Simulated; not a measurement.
# YCo2Si2: what the fields show

```
Y Si Co
1.0
     3.83169    0.00000    0.00000
     0.00000    3.83169    0.00000
     0.00000    0.00000    9.67634
Y Si Co
2 4 4
Direct
  0.00000 0.00000 0.00000
  0.50000 0.50000 0.50000
  0.00000 0.00000 0.37126
  0.50000 0.50000 0.87126
  0.00000 0.00000 0.62874
  0.50000 0.50000 0.12874
  0.00000 0.50000 0.25000
  0.50000 0.00000 0.75000
  0.50000 0.00000 0.25000
  0.00000 0.50000 0.75000
```

Space group I4/mmm; computed without spin polarisation.

Computed with an electronic-structure code, DFT PBEsol, scalar-relativistic, plane waves, PAW.

Core electrons are frozen (PAW), and the valence fields are smoothed inside the atomic spheres.

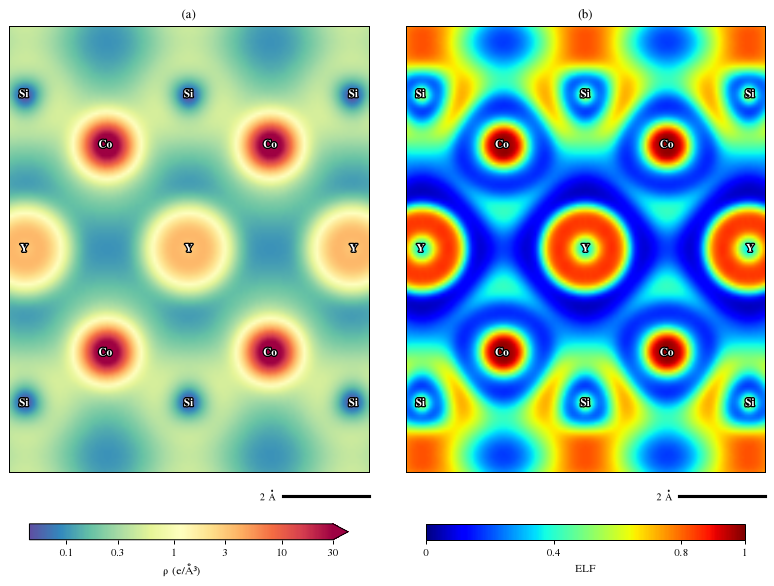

Figure 1. (a) valence pseudo-density; (b) ELF on the (010) plane of the conventional cell.

What does the map show?

- Atoms in the plane: Y, Si and Co.
- Co–Si (2.25 Å): ρ is about 0.53 e/Å³ halfway; the ELF peaks at about 0.65 in the valence shell of Si, 0.9 Å from its nucleus, and is about 0.45 at the midpoint.
- Y–Co (3.09 Å): ρ is about 0.16 e/Å³ halfway; the ELF is about 0.20 at the midpoint (no localised pair shows between them).
- Between the atoms the lowest density in this plane is 0.1 e/Å³.
- The features right at Y and Co lie inside the PAW spheres, where the map follows smoothed inner orbitals and isn't to be read closely.

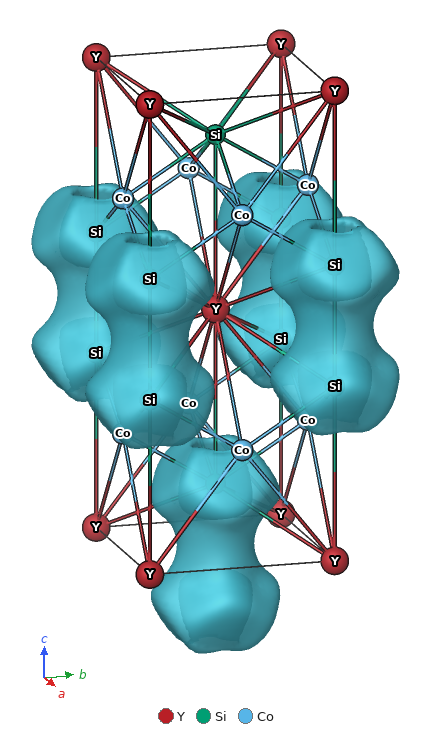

Figure 2. Isosurface of the electron localisation function at 0.6 (cyan), seen slightly off an axis. Only the valence region is drawn (cores and ρ < 0.01 e/Å³ removed). Sticks mark near contacts.

Where are the electrons localised?

The surface consists of two regions between bonded Si–Si atoms, counted in one cell of 10 atoms. Regions shared between cells count once. Profiles from the grid: Si–Si (2.49 Å): the ELF peaks at about 0.80 between the atoms.

Metal or insulator at this level of theory?

It has no gap at the Fermi level in this calculation.

The PBEsol cell relaxation behind this (5 atoms in its input) took 2.7 min (wall time) on one thread of Arm Neoverse V1, with a peak memory of 0.71 GiB. The command was `dft run input.yaml --threads 1 --pin off --max-ram 2560MiB --backend cpu --events-out ev --progress --plain --runs-dir out`. The host was shared with other jobs. The program was a development build.
